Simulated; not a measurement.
## Electronic structure of V₂CuO₆ in real space

Input file:

```
crystal:
  lattice:
    - [3.5797913657, 0.0, 0.0]
    - [1.341361157, 4.6778228152, 0.0]
    - [0.5368872176, 1.4357636925, 6.4779062354]
  atoms:
    - { symbol: Cu, position: [0.0, 0.0, 0.0], spin: 0.6 }
    - { symbol: V, position: [0.801096, 0.439091, 0.324036], spin: 2.0 }
    - { symbol: V, position: [0.198904, 0.560909, 0.675964], spin: 2.0 }
    - { symbol: O, position: [0.714771, 0.554892, 0.594146] }
    - { symbol: O, position: [0.285229, 0.445108, 0.405854] }
    - { symbol: O, position: [0.730467, 0.709426, 0.115959] }
    - { symbol: O, position: [0.269533, 0.290574, 0.884041] }
    - { symbol: O, position: [0.933125, 0.120054, 0.250773] }
    - { symbol: O, position: [0.066875, 0.879946, 0.749227] }
hamiltonian:
  xc: pbesol
  pseudopotentials: { kind: paw }
magnetization:
  spin_polarized: true
kpoints:
  mp_grid: { grid: [8, 6, 4] }
scf:
  occupations: { method: fermi_dirac, width: 0.05 }
output:
  forces: true
  stress: true
  eigenvalues: true
  write_density: true
  write_potential: true
  elf: true
  volumetric_format: npy
```

Launched as:

```sh
dft run input.yaml --threads 4 --pin off --max-ram 11264MiB --backend cpu --events-out ev --progress --plain --runs-dir out
```

Below, planes, directions and counts refer to the conventional cell (a = 3.58 Å, b = 4.87 Å, c = 6.66 Å, α = 76.73°, β = 85.37°, γ = 74.00°).

Space group P-1; a cell that goes back to a database of computed crystals (as listed there, or changed since), not necessarily the ambient phase; spin-polarised.

Computed with Kohn-Sham DFT of a periodic cell, PBEsol, built-in PAW.

The density is the valence pseudo-density of a PAW calculation; it isn't the true density close to the nuclei.

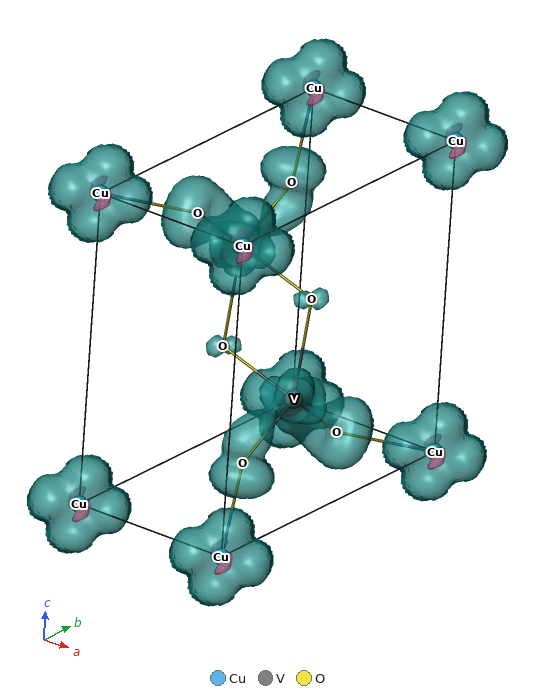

Figure 1. Isosurfaces of the spin density at +0.02 (teal) and −0.02 e/Å³ (pink), seen at an oblique angle. Sticks mark near contacts.

**Which atoms carry the moments, and with what signs?**

The largest spin moments sit on Cu: +0.5 μB in one cell of 9 atoms, with smaller moments on O (up to +0.07 μB): parallel main moments, as the calculation's own cell holds one site of this kind. The cell of the calculation (9 atoms) carries 1.0 μB of net spin moment.

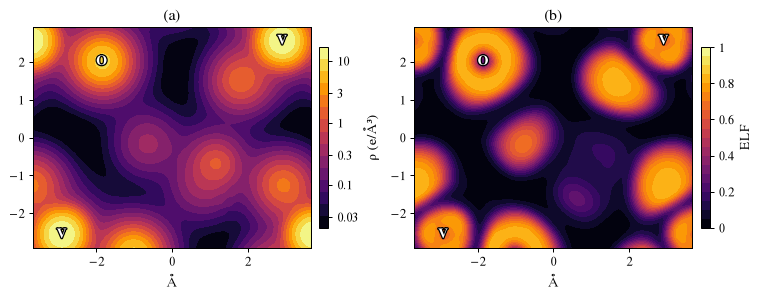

Figure 2. (a) valence charge density (pseudo); (b) electron localisation function on the (110) plane of the conventional cell.

**What do the fields say about this system?**

The section cuts through V and O sites. Atoms just off the plane (Cu, 0.8 Å away and O, 0.6 Å away) can leave unmarked features too. Between the atoms the lowest density in this plane is 0.01 e/Å³. The features right at V lie inside the PAW spheres, where the map follows smoothed inner orbitals and isn't to be read closely.

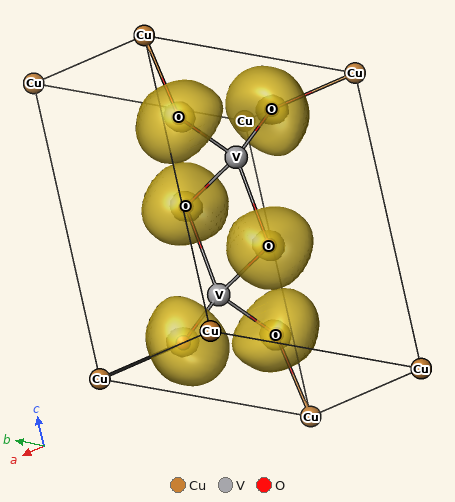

Figure 3. Isosurface of the electron localisation function at 0.65 (yellow), seen at an oblique angle. Only the valence region is drawn (cores and ρ < 0.01 e/Å³ removed). Sticks mark near contacts.

**What do the ELF domains correspond to?**

The surface consists of six regions wrapped around O (the valence shell of each), counted in one cell of 9 atoms. Any copies at cell faces, edges or corners count once.


V–O (1.66 Å): the ELF peaks at about 0.75 in the valence shell of O, 0.5 Å from its nucleus, and is about 0.30 at the midpoint. Cu–O (1.87 Å): the ELF peaks at about 0.85 in the valence shell of O, 0.6 Å from its nucleus, and is about 0.25 at the midpoint (no shared electron pair shows on this line).

**Metal or insulator at this level of theory?**

It is gapped, with a Kohn–Sham gap of 0.48 eV at the computed k-points, an upper bound to the gap of this method.

Run time: the PBEsol single point behind this (9 atoms in its input) took 38 s on 4 threads of Intel Xeon Platinum 8375C (Ice Lake), with a peak memory of 1.1 GiB. The host was shared, and the program was a development build.
